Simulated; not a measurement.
**Mending a single-point calculation on WS2**

System: WS2 (Pm, 3 atoms in the cell).
Method of run A: DFT, PBEsol, plane waves, PAW, Ueff = 4 eV on S f.

The structure derives from a Materials Project entry. Text and figures count atoms from 1; the logs count them from 0 in places.

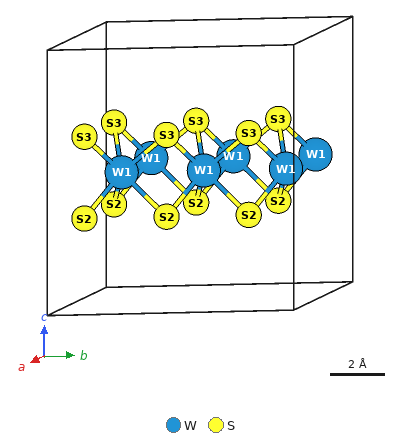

**Figure 1.** The structure as given in the input (ball-and-stick view of the 2 × 3 repeat of the cell, with the vacuum cut short, seen slightly off an axis; atoms are numbered from 1 in the order of the input). Near neighbours in the crystal (not all of them lie inside the picture): W has 6 S at 2.38 to 2.44 Å; S has 3 W at 2.38 to 2.44 Å.

Input file, run A:
```yaml
crystal:
  lattice:
    - [3.1835163552, 0.0894568096, 0.0]
    - [-1.5142863079, 2.7122776321, 0.0]
    - [0.0, 0.0, 16.95057789]
  atoms:
    - { symbol: W, position: [0.3333333333, 0.6666666667, 0.0] }
    - { symbol: S, position: [0.6666666667, 0.3333333333, 0.90799949] }
    - { symbol: S, position: [0.6666666667, 0.3333333333, 0.09200051] }
basis:
  ecutwfc: 420
kpoints:
  mp_grid: { grid: [12, 12, 2] }
hamiltonian:
  xc: pbesol
  hubbard: { sites: [{ species: S, l: f, u_eff: 4.0 }] }
scf:
  occupations: { method: gaussian, width: 0.05 }
  max_iter: 60
output:
  forces: true
  eigenvalues: true
  stress: true
```

Command:
```bash
dft run input.yaml --threads 1 --pin off --max-ram 2560MiB --backend cpu --events-out ev --progress --plain --runs-dir out
```

Hardware: 1 thread of Intel Xeon (Granite Rapids), 176 GiB of memory available, shared host.

Output (run A):
```
Error: inconsistent input (hamiltonian.hubbard.sites[].l, hamiltonian.hubbard.sites[].shell): the file of S doesn't list 4f, and it can't be added: PBE doesn't bind the shell 4f of the free atom, whose level lies at +1.13 eV. Type an atom or ion with it (hamiltonian.pseudopotentials.projection_atoms), take another file or name another shell
```

Q: What should be changed in this input?

A: The input was spoiled on purpose: a U on a shell that isn't there (`hamiltonian.hubbard`). The program refused the input: “inconsistent input (hamiltonian.hubbard.sites[].l, hamiltonian.hubbard.sites[].shell): the file of S doesn't list 4f, and it can't be added: PBE doesn't bind the shell 4f of the free atom, whose level lies at +1.13 eV …”

A run of the same system that converges differs from this input as follows (lines with − go, lines with + come):
```diff
-  hubbard: { sites: [{ species: S, l: f, u_eff: 4.0 }] }
-  max_iter: 60
```

Output, shortened to warnings, some set-up lines, iterations and results (run B):
```
Basis set: ecut = 420 eV, 2931 PW (Γ), exchange–correlation on 48×48×240 points (8 copies of the dense FFT grid, shifted against one another)
Symmetry: 2 space group operations
k-points: 148 of 288 (time reversal used)
Initial density: superposition of atomic densities (neutral atoms: chi_scale 0, normalization atom), corrected by the library's trained network
[...]
SCF iter   1: F=—  HF=-12028.997503 eV  |F-HF|=—  |Δ(HF+E_count)|=         —  Δρ=5.58e-3  dr2=1.05e-1  ethr=1.77e-3  ⟨swp⟩=9.3  Hψ=18211  notcnv=0
SCF iter   2: F=—  HF=-12029.041946 eV  |F-HF|=—  |Δ(HF+E_count)|=   4.44e-2  Δρ=7.92e-3  dr2=3.48e-1  ethr=4.03e-4  ⟨swp⟩=3.3  Hψ=6122  notcnv=0  recentre
SCF iter   3: F=—  HF=-12028.985426 eV  |F-HF|=—  |Δ(HF+E_count)|=   5.65e-2  Δρ=2.04e-3  dr2=4.37e-3  ethr=4.03e-4  ⟨swp⟩=3.0  Hψ=4683  notcnv=0
SCF iter   4: F=—  HF=-12028.988651 eV  |F-HF|=—  |Δ(HF+E_count)|=   3.23e-3  Δρ=4.05e-4  dr2=1.19e-4  ethr=1.68e-5  ⟨swp⟩=2.1  Hψ=4822  notcnv=0
SCF iter   5: F=—  HF=-12028.988779 eV  |F-HF|=—  |Δ(HF+E_count)|=   1.28e-4  Δρ=1.34e-4  dr2=1.00e-5  ethr=4.59e-7  ⟨swp⟩=2.8  Hψ=5069  notcnv=0
SCF iter   6: F=—  HF=-12028.988763 eV  |F-HF|=—  |Δ(HF+E_count)|=   1.59e-5  Δρ=2.30e-5  dr2=9.84e-7  ethr=3.85e-8  ⟨swp⟩=2.2  Hψ=4350  notcnv=0
SCF iter   7: F=-12028.988763 eV  HF=-12028.988763 eV  |F-HF|=1.50e-8  |Δ(HF+E_count)|=   1.83e-7  Δρ=4.22e-6  dr2=1.97e-8  ethr=3.85e-10  ⟨swp⟩=9.7  Hψ=15206  notcnv=0
SCF 1 converged in 7 iterations: F = -12028.988763 eV  dr2 = 1.97e-8
SCF converged after 7 iterations
Free energy (F): -12028.988763 eV
Harris-Foulkes:  -12028.988763 eV  (|F-HF|=1.50e-8)
Internal energy: -12028.988763 eV  (E = F + TS)
E sigma→0 (E₀):  -12028.988763 eV
Fermi energy:    1.120539 eV
--- Per-component energies (eV) ---
  E_band       = -467.348181
  E_kinetic    = 665.396986
  E_local      = -12418.388398  (includes V_loc(G=0)·N_el)
  E_nonlocal   = 60.278545
  E_hartree    = 5888.372809
  E_xc         = -457.999686
  E_vxc        = -414.033205  (∫ρ·V_xc dr)
  E_paw        = -9604.455935  (= ΣΔE_a)
  E_vpaw       = -137.343030  (= ΣTr[D̂ρ^β])
  E_aug_tail   = -0.000063  (compensation charges beyond the density's cutoff)
  E_ewald      = 3837.461288
  E_core_change = 0.345691  (= ΣΔE_core)
  E_smearing   = -0.000000  (= −TS)
  E_closure    = -0.000000  (closes the sum)
  Σ components = -12028.988763   (vs F -12028.988763, Δ=0.00e0)
--- Forces (eV/Å), atoms counted from 1 ---
  atom   1  W     -0.38099668     0.04804935     0.00000000
  atom   2  S      0.19050133    -0.02402484     0.11881389
  atom   3  S      0.19050133    -0.02402484    -0.11881389
  max |Σ_I F_I| component: 5.98e-6 eV/Å
--- Stress (GPa, compression-positive) ---
       -1.252013      -1.990219       0.000000
       -1.990219      -1.145344       0.000000
        0.000000       0.000000      -0.399407
  P = ⅓ Tr σ = -0.9323 GPa (-9.323 kbar)
```

The two runs side by side:

| quantity | run A | run B |
| --- | --- | --- |
| outcome | refused | converged |
| free energy per atom (eV) | – | −4009.6629 |
| gap on the mesh (eV) | – | 1.78 |
| pressure (GPa) | – | −0.93 |
| volume per atom (Å³) | – | 49.55 |
| largest force (eV/Å) | – | 0.384 |
| SCF iterations | – | 7 |
| irreducible k-points | – | 148 |
| plane waves at Γ | – | 2931 |

Notes on run B: Spin–orbit coupling is left out, which matters for W.
